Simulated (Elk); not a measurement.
Here is a crystal structure:

```
Cs H
1.0
     6.46650    0.00000    0.00000
     0.00000    6.46650    0.00000
     0.00000    0.00000    6.46650
Cs H
4 4
Direct
  0.00000 0.00000 0.00000
  0.00000 0.50000 0.50000
  0.50000 0.00000 0.50000
  0.50000 0.50000 0.00000
  0.50000 0.00000 0.00000
  0.50000 0.50000 0.50000
  0.00000 0.00000 0.50000
  0.00000 0.50000 0.00000
```

**Before looking at a picture, describe the arrangement of atoms.**

Its composition is CsH. Space group Fm-3m (No. 225), lattice face-centred cubic. Type of structure: rock salt (NaCl type). The cell comprises 4 formula units: 4 Cs, 4 H. Cs is linked to six H in an octahedral arrangement at 3.23 Å. The neighbours of H are six Cs in an octahedral arrangement at 3.23 Å. The bonds build a three-dimensional framework.

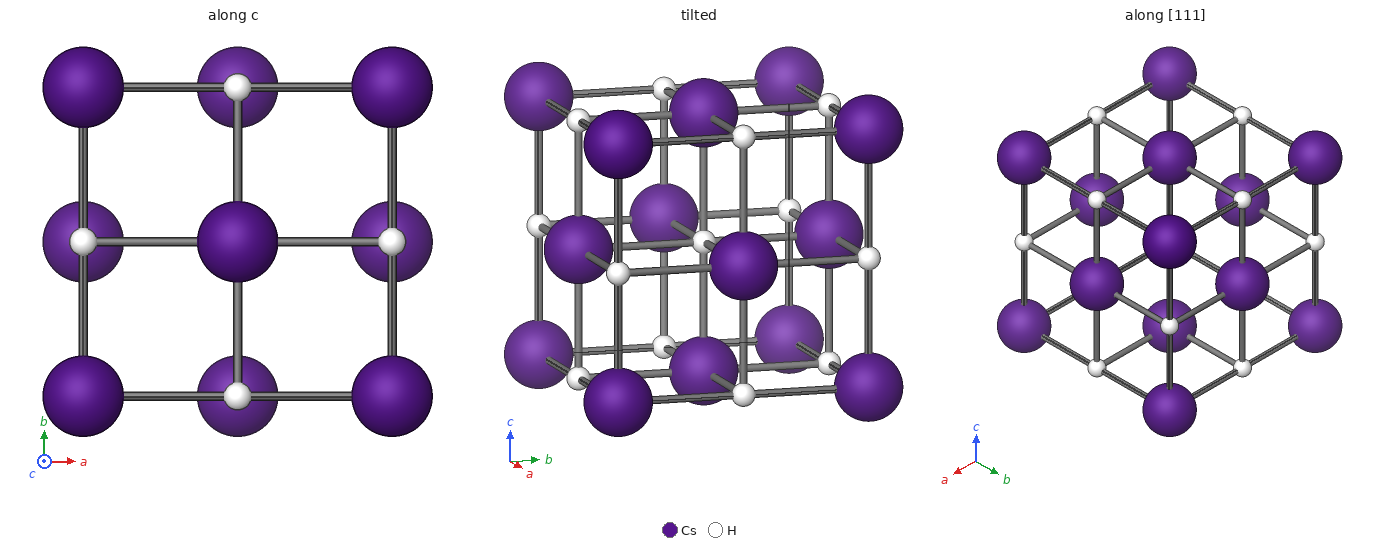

Drawn in the ball-and-stick manner and seen along the c axis, slightly off an axis and along [111]. The wireframe shows the conventional unit cell. Colours: caesium purple, hydrogen white.

The initial geometry was a structure listed in the Materials Project. The cell was then strained or its atoms displaced on purpose. It was run through Elk as a DFT input.

Run time: the Elk run behind this (2 atoms in its input) took 69 s of wall time on one thread (processor not recorded).
